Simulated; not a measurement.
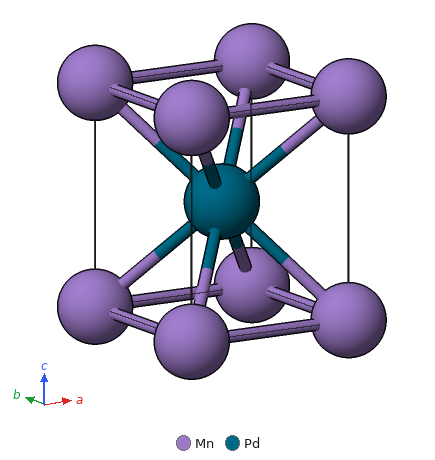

Ball-and-stick drawing of the structure, looking from a general direction. The edges of the conventional unit cell are marked.

The box has a = 2.798 Å, b = 2.798 Å, c = 3.487 Å, α = 90.00°, β = 90.00°, γ = 90.00°.

Question: What is the formula unit?

Answer: MnPd. The cell holds 1 Mn, 1 Pd, counting shared atoms by their share.

Question: Identify the space group.

Answer: P4/mmm (No. 123), with Mn on 1a and Pd on 1d.

Question: Give the prototype.

Answer: CuAu (L1₀) type.

Question: What kind of network do the bonds form?

Answer: The bonds build a three-dimensional framework.

The initial geometry was a structure as deposited in the Crystallography Open Database. The cell was then strained or its atoms displaced on purpose. A calculation with the program used it as input.

At this level of theory the cell isn't at rest (compressed, at 9 GPa), so its distances can differ from those at equilibrium, the more so the softer the solid.

Timing: the run behind this (2 atoms in its input) took 15 s of wall time on one thread of Arm Neoverse V1, with a peak memory of 0.38 GiB. The host was shared, so the time is rough. The program was a development build.
